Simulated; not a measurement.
# MgO2: GW calculation (part 2 of 2)

Continued. System: MgO2 (R-3m, 3 atoms in the cell). Method: G0W0 on r2SCAN, plane waves, PAW, no spin polarisation; cutoff 500 eV, 6×6×6 k-mesh, fixed occupations. The structure derives from a Materials Project entry. The geometry comes from this level: r2SCAN. It belongs to a series of runs on one base structure; here: bands and screening cutoff.

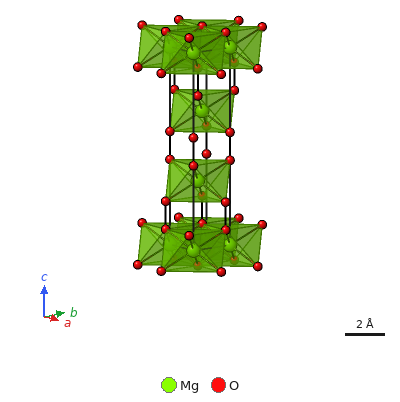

**Figure 1.** The input geometry (polyhedral view of the cell 3 times as large as that of the calculation, set on its symmetry axes, seen slightly off an axis; polyhedra are completed across the faces of the cell).

### Output, continued
```
--- G₀W₀: contour deformation, 6 samples at zero and on the imaginary axis and 3 off it, 216 q-points, 112 empty bands' worth ---
  eigenvalues of the whole cell's RPA ε∞ on this k-mesh (on a slab, of 1 + 4πα/V) = 2.4197, 2.4197, 3.4658; static W/v taken at q = 0 is 0.372044
  bands read: the sum over 123 bands ends inside a degenerate multiplet in 2 slots, whose members it reads at an even weight; the widest, k=13: bands 123 to 124 (counted from 1) at 1/2 each
  gw.qp_kpoints: band_edges: 29 of 32 stored k-points solved, in 2 passes; an edge of the gap read off the rows below is read off those points alone
    valence top: of the k-points left out ik 17 came nearest to being solved in a further pass, in band 11 (counted from 1, as in the quasiparticle table): it holds the edge there only if its correction is more favourable than any solved in that band by at least 0.834 eV; those differ by 0.188 eV
    conduction bottom: of the k-points left out ik 2 came nearest to being solved in a further pass, in band 12 (counted from 1, as in the quasiparticle table): it holds the edge there only if its correction is more favourable than any solved in that band by at least 1.269 eV; those differ by 1.195 eV
  `?` marks the rows in doubt; gw_qp.tsv's column doubts and the gw_qp event give each row's grounds
    ik  band        ε_KS         Σx   Σc(E_QP)       V_xc       Z   E_QP_lin       E_QP  E_QP is
     0    10      5.6091   -27.0449     4.5740   -21.2703  0.7811     4.3856     4.4086  root
     0    11      5.6091   -27.0449     4.5740   -21.2703  0.7811     4.3856     4.4086  root
     0    12     11.9917    -6.6301    -3.7058   -11.2130  0.8574    12.8754    12.8688  root
     0    13     12.3292   -13.3338    -5.4781   -20.9010  0.7666    14.5400    14.4184  root ?
     1    10      5.4366   -26.6793     4.5237   -20.9321  0.7811     4.1882     4.2130  root
     1    11      5.4944   -26.9719     4.5854   -21.1669  0.7804     4.2503     4.2747  root
     1    12     12.1400   -13.0802    -5.1307   -20.2046  0.7774    14.2290    14.1338  root
     1    13     13.1631    -7.8651    -3.9923   -12.9774  0.8359    14.2996    14.2831  root
     3    10      5.1645   -26.7892     4.6219   -20.8952  0.7782     3.8634     3.8924  root
     3    11      5.2681   -26.5672     4.4257   -20.8855  0.7825     3.9857     4.0120  root
     3    12     11.5925   -13.4113    -5.0480   -20.5237  0.7815    13.7438    13.6569  root
     3    13     16.1004    -5.1233    -4.0198    -9.9376  0.8547    16.9015    16.8950  root
     4    10      5.2271   -26.4915     4.5398   -20.6967  0.7795     3.9444     3.9721  root
     4    11      5.8261   -27.2565     4.5448   -21.5414  0.7830     4.6351     4.6559  root
     4    12     11.7556   -12.3520    -4.7317   -18.9338  0.7930    13.6690    13.6056  root
     4    13     13.4797    -8.5777    -4.3699   -14.2465  0.8164    14.8115    14.7786  root
     5    10      4.9448   -26.2234     4.5282   -20.4043  0.7778     3.6222     3.6540  root
     5    11      5.7969   -27.1522     4.5036   -21.4658  0.7838     4.5928     4.6141  root
     5    12     11.5901   -13.5290    -4.9345   -20.4850  0.7834    13.6936    13.6116  root
     5    13     14.9658    -7.7211    -4.2273   -13.0841  0.8162    16.1179    16.1015  root
     6    10      4.8944   -26.2876     4.5488   -20.4411  0.7771     3.5642     3.5967  root
     6    11      5.4610   -26.7417     4.4561   -21.0525  0.7830     4.2032     4.2279  root
     6    12     11.4686   -13.6266    -4.9428   -20.6237  0.7833    13.6052    13.5230  root
     6    13     16.7996    -6.3497    -4.2080   -11.5478  0.8395    17.8017    17.7897  root
     7    10      5.0258   -26.2810     4.5327   -20.4655  0.7786     3.7124     3.7429  root
     7    11      5.1035   -26.4325     4.5148   -20.6452  0.7794     3.8020     3.8311  root
     7    12     11.7538   -13.8354    -5.0517   -20.9588  0.7777    13.9190    13.8255  root
     7    13     16.4012    -7.1655    -4.1272   -12.3408  0.8396    17.4671    17.4493  root
     9    10      4.5381   -25.7644     4.4751   -19.9667  0.7749     3.1773     3.2155  root
     9    11      6.1618   -27.5152     4.4977   -21.8852  0.7858     5.0111     5.0295  root
     9    12     11.2217   -13.4583    -4.7765   -20.2266  0.7897    13.2836    13.2134  root
     9    13     15.1493    -6.2676    -4.2099   -11.4745  0.8249    16.1485    16.1463  root
    10    10      4.4469   -25.7575     4.4506   -19.9872  0.7744     3.0886     3.1272  root
    10    11      5.9729   -27.1882     4.4574   -21.5673  0.7856     4.7893     4.8095  root
    10    12     11.1293   -13.7215    -4.7677   -20.5146  0.7888    13.2260    13.1547  root
    10    13     16.1783    -5.4250    -4.0733   -10.3833  0.8475    17.0728    17.0633  root
    11    10      4.6820   -26.0083     4.4991   -20.2028  0.7759     3.3405     3.3756  root
    11    11      5.3688   -26.4507     4.4539   -20.7539  0.7823     4.0999     4.1259  root
    11    12     11.4195   -13.9747    -4.8570   -20.8861  0.7832    13.5550    13.4739  root
    11    13     17.3957    -7.1164    -4.1993   -12.4019  0.8297    18.4926    18.4818  root
    12    10      4.2535   -25.5771     4.3887   -19.8625  0.7733     2.8871     2.9277  root
    12    11      6.3013   -27.6095     4.4783   -22.0129  0.7868     5.1657     5.1830  root
    12    12     10.9033   -13.5578    -4.7187   -20.2861  0.7924    12.9781    12.9129  root
    12    13     15.2486    -3.9695    -3.9305    -8.5801  0.8605    15.9312    15.9288  root
    13    10      5.8505   -27.2873     4.5359   -21.5839  0.7833     4.6620     4.6832  root
    13    11      5.8505   -27.2873     4.5359   -21.5839  0.7833     4.6620     4.6832  root
    13    12     11.0153   -10.3951    -4.1669   -16.0649  0.8213    12.5457    12.5181  root
    13    13     13.0874    -9.5603    -4.9018   -16.0213  0.7958    14.7049    14.6467  root
    14    10      5.6856   -27.1706     4.5467   -21.4267  0.7825     4.4659     4.4884  root
    14    11      5.8868   -27.1617     4.4559   -21.5396  0.7849     4.7001     4.7207  root
    14    12     11.0815   -12.6806    -4.5146   -19.0401  0.7998    12.9793    12.9264  root
    14    13     13.7866    -7.7020    -4.4326   -13.3615  0.8160    15.0443    15.0135  root
    15    10      5.4119   -26.6099     4.3968   -20.9838  0.7833     4.1580     4.1826  root
    15    11      5.5057   -27.0444     4.5693   -21.2495  0.7813     4.2554     4.2801  root
    15    12     11.1834   -13.4788    -4.7571   -20.2374  0.7894    13.2559    13.1848  root
    15    13     15.5845    -6.3856    -4.2412   -11.6404  0.8198    16.5922    16.5981  root
    16    10      4.7664   -25.8720     4.4539   -20.1156  0.7778     3.4301     3.4638  root
    16    11      5.4848   -27.0168     4.5783   -21.2114  0.7810     4.2330     4.2577  root
    16    12     11.5220   -13.5935    -4.8811   -20.4995  0.7837    13.6273    13.5469  root
    16    13     16.0625    -5.4091    -4.1780   -10.4631  0.8495    16.9390    16.9385  root
    18    10      5.5067   -26.8183     4.4659   -21.1335  0.7826     4.2638     4.2879  root
    18    11      6.2818   -27.6549     4.4781   -22.0659  0.7866     5.1538     5.1709  root
    18    12     10.7184   -12.9002    -4.4250   -19.1719  0.8024    12.6135    12.5650  root
    18    13     13.7207    -6.9893    -4.2923   -12.4096  0.8252    14.8707    14.8487  root
    19    10      5.1330   -26.3883     4.4240   -20.7088  0.7806     3.8494     3.8774  root
    19    11      6.0706   -27.3410     4.4540   -21.7418  0.7860     4.9063     4.9254  root
    19    12     10.8075   -13.6566    -4.5648   -20.1894  0.7945    12.8359    12.7755  root
    19    13     15.0606    -6.4357    -4.1117   -11.5561  0.8289    16.0796    16.0692  root
    20    10      4.6522   -25.7537     4.4567   -19.9920  0.7761     3.3111     3.3471  root
    20    11      5.6585   -26.9632     4.4963   -21.2596  0.7834     4.4283     4.4512  root
    20    12     11.1959   -13.8801    -4.7092   -20.6050  0.7877    13.2840    13.2116  root
    20    13     16.8226    -5.5384    -4.2198   -10.6895  0.8448    17.7594    17.7538  root
    21    10      4.4243   -25.5325     4.5479   -19.6416  0.7728     3.0394     3.0814  root
    21    11      5.6411   -26.9898     4.5112   -21.2707  0.7830     4.4103     4.4332  root
    21    12     11.5826   -13.8130    -4.9276   -20.7853  0.7816    13.7122    13.6273  root
    21    13     16.3999    -6.9186    -4.2585   -12.2487  0.8404    17.4870    17.4715  root
    22    10      4.6674   -25.8368     4.3891   -20.1520  0.7770     3.3366     3.3717  root
    22    11      6.3451   -27.6715     4.4685   -22.0928  0.7872     5.2181     5.2350  root
    22    12     10.6734   -13.6786    -4.5586   -20.2127  0.7955    12.7078    12.6490  root
    22    13     14.9792    -5.1124    -3.9440    -9.8824  0.8494    15.8114    15.8052  root
    23    10      4.3711   -25.4905     4.4592   -19.7063  0.7731     3.0052     3.0460  root
    23    11      5.9851   -27.2422     4.4653   -21.6117  0.7856     4.7998     4.8200  root
    23    12     10.9991   -13.8615    -4.6565   -20.5275  0.7904    13.0758    13.0086  root
    23    13     16.2712    -5.2188    -4.0339   -10.1046  0.8468    17.1315    17.1231  root
    24    10      4.4278   -25.5647     4.5605   -19.6632  0.7722     3.0443     3.0868  root
    24    11      5.5636   -26.8371     4.4574   -21.1555  0.7837     4.3156     4.3394  root
    24    12     11.4014   -13.8824    -4.8716   -20.8086  0.7837    13.5367    13.4560  root
    24    13     17.6115    -7.3221    -4.3203   -12.7973  0.8331    18.7770    18.7663  root
    25    10      4.1796   -25.2632     4.5024   -19.4083  0.7706     2.7814     2.8272  root
    25    11      6.0442   -27.4149     4.5078   -21.7543  0.7852     4.8719     4.8915  root
    25    12     11.1679   -13.6078    -4.7174   -20.3188  0.7897    13.2306    13.1616  root
    25    13     15.6531    -4.6895    -4.1189    -9.6049  0.8496    16.4532    16.4496  root
    26    10      6.2782   -27.6815     4.4665   -22.1035  0.7869     5.1497     5.1668  root
    26    11      6.2782   -27.6815     4.4665   -22.1035  0.7869     5.1497     5.1668  root
    26    12     10.0860   -12.2046    -4.1807   -18.0866  0.8143    11.8213    11.7873  root
    26    13     12.7911    -6.5422    -4.2208   -11.8469  0.8357    13.8909    13.8750  root
    27    10      5.9431   -26.9754     4.3333   -21.4982  0.7865     4.7798     4.7992  root
    27    11      6.1564   -27.5727     4.4767   -21.9628  0.7863     5.0049     5.0232  root
    27    12     10.2356   -13.4993    -4.2607   -19.6170  0.8037    12.1380    12.0925  root
    27    13     13.4981    -5.8973    -3.9545   -10.7821  0.8455    14.4385    14.4284  root
    28    10      4.8336   -25.7203     4.3815   -20.0602  0.7784     3.5223     3.5550  root
    28    11      6.0423   -27.4456     4.4986   -21.7939  0.7854     4.8696     4.8892  root
    28    12     10.7399   -13.8408    -4.4571   -20.2495  0.7950    12.7492    12.6915  root
    28    13     15.3168    -5.4938    -4.0405   -10.4198  0.8398    16.2098    16.2023  root
    29    10      5.7379   -26.7263     4.3240   -21.2329  0.7855     4.5478     4.5686  root
    29    11      6.4318   -27.7950     4.4467   -22.2549  0.7879     5.3225     5.3385  root
    29    12     10.0709   -13.6857    -4.2280   -19.7799  0.8040    11.9813    11.9371  root
    29    13     13.3298    -5.5036    -3.8266   -10.1808  0.8536    14.1882    14.1806  root
    30    10      5.0109   -25.8693     4.3489   -20.2683  0.7800     3.7293     3.7588  root
    30    11      6.1794   -27.5093     4.4638   -21.9091  0.7866     5.0246     5.0430  root
    30    12     10.5129   -13.9696    -4.3653   -20.2737  0.7972    12.5050    12.4517  root
    30    13     14.9094    -5.9203    -3.9282   -10.7712  0.8424    15.8422    15.8320  root
    31    10      6.4744   -27.8554     4.4344   -22.3362  0.7883     5.3741     5.3896  root
    31    11      6.4744   -27.8554     4.4344   -22.3362  0.7883     5.3741     5.3896  root
    31    12      9.6342   -13.1683    -4.2227   -19.2085  0.8103    11.4891    11.4516  root
    31    13     12.2786    -4.8274    -3.7694    -9.3442  0.8629    13.0308    13.0259  root
```

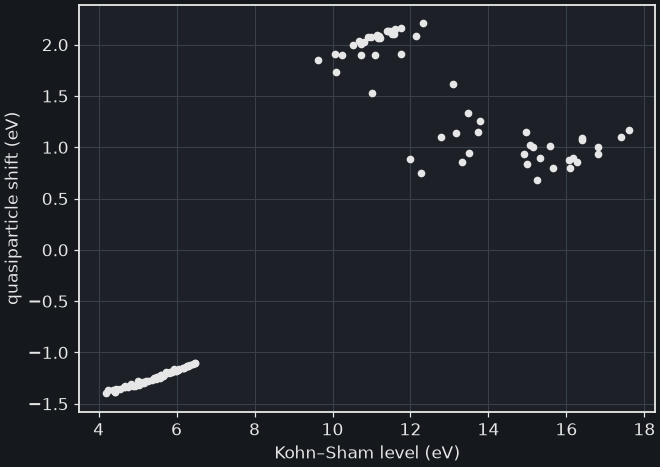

**Figure 2.** Quasiparticle corrections (linearised) against the Kohn–Sham levels, for the bands and k-points computed. On this mesh the gap goes from 3.16 to 6.06 eV.

The run was set up as follows.

### Input file
```yaml
crystal:
  lattice:
    - [1.5784791299, 0.9113353506, 3.4618981109]
    - [-1.5784791299, 0.9113353506, 3.4618981109]
    - [0.0, -1.8226707011, 3.4618981109]
  atoms:
    - { symbol: Mg, position: [0.0, 0.0, 0.0] }
    - { symbol: O, position: [0.4291159763, 0.4291159763, 0.4291159763] }
    - { symbol: O, position: [0.5708840237, 0.5708840237, 0.5708840237] }
kpoints:
  mp_grid: { grid: [6, 6, 6] }
hamiltonian:
  xc: r2scan
scf:
  occupations: { method: fixed }
gw:
  n_empty_bands: 112
  ecut_chi: 140
  qp_bands: [v2, c2]
  qp_kpoints: band_edges
  screening: { model: contour_deformation }
```

Launched with:
```bash
dft run input.yaml --threads 2 --pin off --max-ram 3686MiB --backend cpu --events-out ev --progress --plain --runs-dir out
```

### Summary

```csv
quantity,value
outcome,converged
space group (tolerance 0.01 Å),R-3m (166)
electrons treated,22
free energy,−3063.7266 eV
Fermi energy,6.474 eV
gap on the k-point mesh,3.16 eV
quasiparticle gap on the mesh,6.06 eV
hardware,"2 threads of Arm Neoverse N1, 16 GiB of memory available, shared host"
wall time,4.3 min (CPU time 8.3 min)
peak memory,0.5 GiB
```

### Notes

The GW levels are not extrapolated in basis or mesh.
